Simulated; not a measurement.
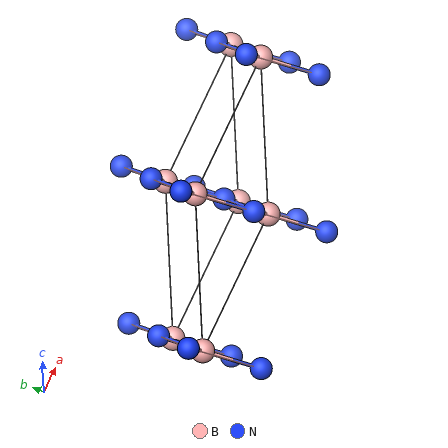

System: interstitial (added O) in BN. The picture shows the cell.

Starting cell:
```yaml
crystal:
  lattice:
    - [0.00000, 3.33950, 2.16880]
    - [1.25380, 0.00000, 2.16880]
    - [1.25380, 3.33950, 0.00000]
  atoms:
    - { symbol: B, position: [0.00010, 0.00010, 0.99990] }
    - { symbol: N, position: [0.66660, 0.66660, 0.33340] }
```

How it was computed, with an electronic-structure code: charge states of a point defect in a periodic supercell, each relaxed, energies over the elements' standard states with the Fermi level at the host's valence band top, point-charge and potential alignment terms added, no band filling term, levels over that top; plane waves with PAW datasets; energies extrapolated to zero smearing. Level: PBE with D3(BJ), allowed.

host atoms in supercell 24; wave cutoff 420 eV; k mesh 2×2×2; occupations Gaussian; smearing width 0.01 eV; k shift (0.5, 0.5, 0.5) (mesh steps); start displacement 0.06 Å; defect kind interstitial; removed element none; added element O; defect place (0.5625, 0.0833, 0.875) (fraction of the host cell vector); host gap 3.544 eV; static dielectric xx yy zz (6.53, 2.98, 6.55).

What does the calculation give for the formation energy of each charge state against the Fermi level?

The stable charge changes at 1.53 eV (0/−1) and 2.49 eV (−1/−2) above the valence band top. Of the charges run, the lowest is 0 at the valence band top, −1 at mid-gap and −2 at the conduction band bottom, 3.54 eV higher. With the Fermi level at mid-gap the formation energy is 1.4 eV against the elements' standard states.

| charge | formation energy with the Fermi level at the valence band top (eV) |
| --- | --- |
| 0 | 1.61 |
| −1 | 3.14 |
| −2 | 5.63 |

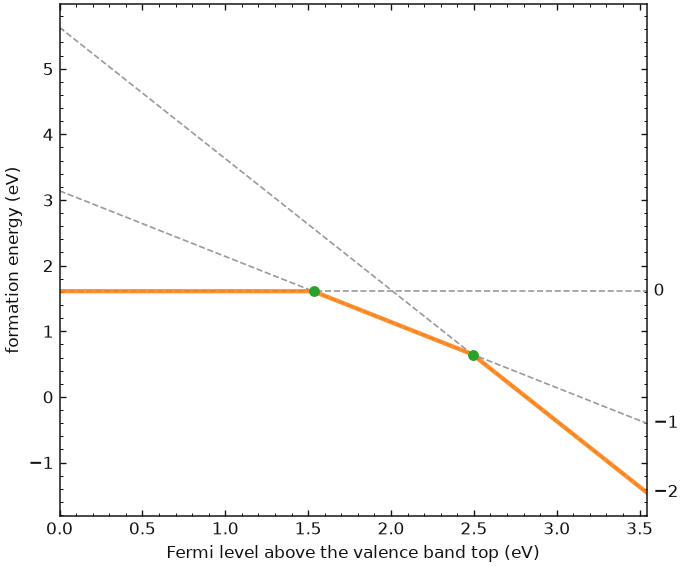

The thick line follows the lowest charge state; the axis spans the host's computed gap.

Note: a crossing between the sampled k points may be missed; charged cell in a neutralising background; coarse k mesh; potential alignment in doubt; random start near the defect, other minima possible; small supercell.

Wall-clock times: PBE+D3(BJ) single point (24 atoms), 1.3 s on 4 threads of Arm Neoverse V2; PBE+D3(BJ) relaxation (3 runs, 25 atoms), 17 to 60 s each on 4 threads of Arm Neoverse V1. Launch command: `dft run input.yaml --threads 4 --pin off --max-ram 10240MiB --backend cpu --events-out ev --progress --plain --runs-dir out`. The times give a sense of scale, and aren't a controlled comparison. The machines were shared, and the program was a development build.
